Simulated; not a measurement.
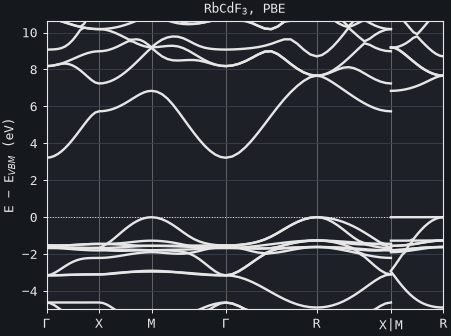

Band structure. Energies are counted from the top of the valence band.

Question: Which Bravais lattice do the labels of the path belong to?

Answer: A simple cubic lattice: the path Γ–X–M–Γ–R–X|M–R runs through the special points of its Brillouin zone.

Structure: cubic perovskite-type RbCdF₃, space group Pm-3m, 5 atoms in the cell; cubic a = 4.425 Å.

Level of theory: PBE, built-in PAW, no spin polarisation, no spin-orbit coupling, 5×5×5 k mesh, 420 eV cutoff, Fermi-Dirac smearing of 0.05 eV.

Question: Is there a gap? Give its size, its kind and where the band edges lie.

Answer: The bands leave a gap. The gap along this path is 3.22 eV and indirect, from the valence-band top at R to the conduction-band bottom at Γ; the smallest direct gap is 4.75 eV, at Γ.

Question: What are the direct gaps at Γ, R and M?

Answer: The direct gaps are 4.75 eV at Γ, 7.66 eV at R and 6.84 eV at M.

Question: How much do the top valence band and the lowest conduction band disperse along the path?

Answer: The top valence band spans 1.5 eV and the lowest conduction band 4.4 eV.

Question: How many bands meet at the valence-band top?

Answer: Two bands meet at the valence-band top at R: it is doubly degenerate (spin aside).

LDA, GGA and most meta-GGA functionals understate gaps. The cell comes from a database of computed structures, and whether it is the stable form of this composition wasn't checked.

Run time: the PBE band structure behind this (5 atoms in its input) took 4.3 s on 2 threads of Arm Neoverse V2, with a peak memory of 0.39 GiB. The command was `dft run input.yaml --threads 2 --pin off --max-ram 5632MiB --backend cpu --events-out ev --progress --plain --runs-dir out`. The host was shared with other jobs. The program was a development build.
